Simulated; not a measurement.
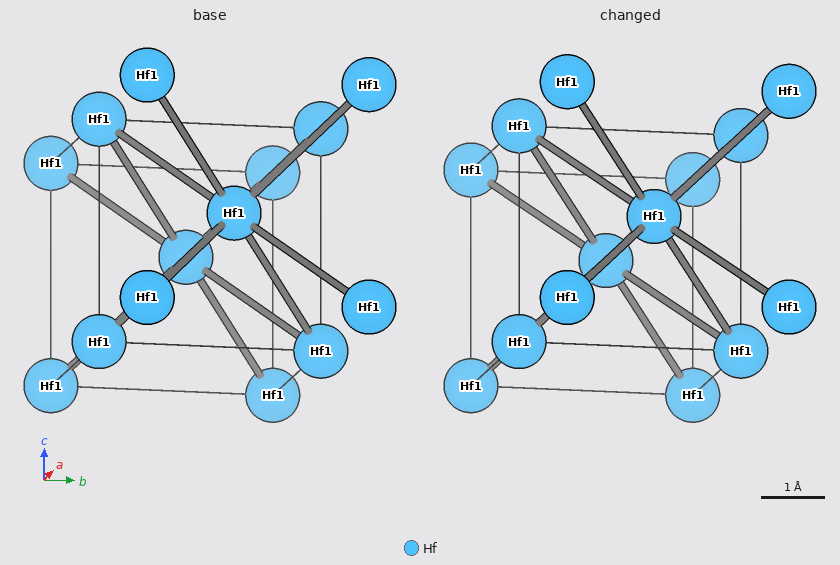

Left: crystalline Hf (set up in Im-3m). Right: the same structure after one change, at the same scale. Style: ball-and-stick. Shown: the conventional cell (2 times the calculation's cell), repeated 2 × 1 × 1 with one cell outlined, from a free direction. Lengths and directions refer to the drawn axes.

Level of theory: DFT, PBEsol, all-electron PAW with datasets made for the crystal, scalar-relativistic. (plane-wave cutoff 400 eV; k-point mesh 14 × 14 × 14; occupations fermi dirac; smearing width 0.05 eV; no spin polarisation)

Which change leads from the left to the right?

The cell is strained by −3.0 % along c and none across it (volume −3.0 %), the atoms keeping their fractional coordinates. No relaxation follows.

How do the computed properties respond?

Near-neighbour distances before and after: Hf–Hf 3.126 → 3.095 Å. The space group (tolerance 0.01 Å) goes from Im-3m (No. 229) to I4/mmm (No. 139). The energy falls by 38.3 meV per atom. Pressure: −9.0 GPa before, −6.6 GPa after. The principal stresses (compression positive) are −7.8 GPa along c and −6.0 GPa across it. All forces vanish by symmetry.

Of two timed runs behind this, the shorter took 12 s of wall time and the longer 17 s, on one thread of Intel Xeon Platinum 8375C (Ice Lake). Launch command: `dft run input.yaml --threads 1 --pin off --max-ram 3072MiB --backend cpu --events-out ev --progress --plain --runs-dir out`. The hosts were shared, so the times are rough. The program was a development build.
